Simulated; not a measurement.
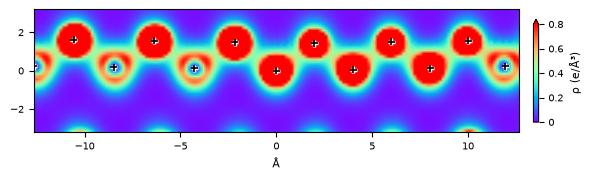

The valence pseudo-density on a plane through atoms (crosses mark nuclei in the plane).

The calculation used an electronic-structure code, DFT r2SCAN, scalar-relativistic, plane waves, PAW.

Candidates:
A. InP, a = 5.91 Å, b = 5.91 Å, c = 5.91 Å, α = 90.00°, β = 90.00°, γ = 90.00°. Space group F-43m.
B. TiAl₃ (slab), a = 3.82 Å, b = 3.82 Å, c = 25.70 Å, α = 90.00°, β = 90.00°, γ = 90.00°. Not relaxed (largest force component 0.7 eV/Å); computed without spin polarisation.
C. InGaAsP (interface cell), a = 4.01 Å, b = 4.01 Å, c = 24.61 Å, α = 119.29°, β = 60.71°, γ = 120.00°. Computed pressure about 2 GPa in this cell.

Q: Which system is this?

A: Candidate C: InGaAsP on the (110) plane of the calculation cell, which holds As, Ga, P and In. Ga–P (2.35 Å): ρ at the midpoint is about 0.55 e/Å³. Ga–As (2.45 Å): ρ at the midpoint is about 0.5 e/Å³.

Timing: 3 timed runs behind this (inputs of 2 to 12 atoms) took 23 s to 5.3 min of wall time each, on 1 to 2 threads of AMD EPYC 7R43 (Zen 3) or Arm Neoverse V2. The hosts were shared with other jobs. The program was a development build.
